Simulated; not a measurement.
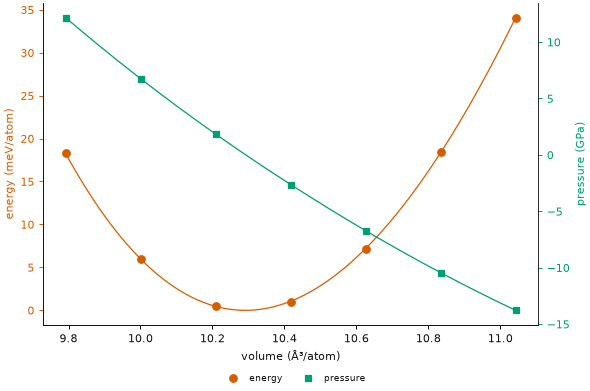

Figure. Energy and pressure against volume for AlN, space group F-43m (No. 216).

A third-order Birch–Murnaghan fit gives V0 = 10.29 Å³/atom, B0 = 223 GPa and B′ = 3.9. The energy is 18.26 meV/atom at volume 9.79 Å³/atom and 34.01 meV/atom at 11.04 Å³/atom; the lowest computed point is at volume 10.21 Å³/atom (0.51 meV/atom). The pressure falls from 12.16 GPa at volume 9.79 Å³/atom to −13.78 GPa at 11.04 Å³/atom, and changes sign near 10.29 Å³/atom.

Computed with an electronic-structure code: plane-wave DFT, no spin polarisation; energies at scaled volumes of the given cell, shape and fractions fixed, counted from the fit's minimum, third-order Birch-Murnaghan fit. Level: LC-wPBE.

k mesh 5×5×5; occupations Fermi–Dirac; smearing width 0.05 eV; potentials built-in PAW; wave cutoff 420 eV; density cutoff 1680 eV.

Starting cell:
```
Al N
1.0
     0.00000    2.18399    2.18399
     2.18399    0.00000    2.18399
     2.18399    2.18399    0.00000
Al N
1 1
Direct
  0.00000 0.00000 0.00000
  0.25000 0.25000 0.25000
```

Note: coarse k mesh.

Cost: the LC-wPBE equation of state behind this (2 atoms in its input) took 32 s of wall time on 2 threads of Intel Xeon at 2.6 GHz (Ice Lake). The host was shared with other jobs. The program was a development build.
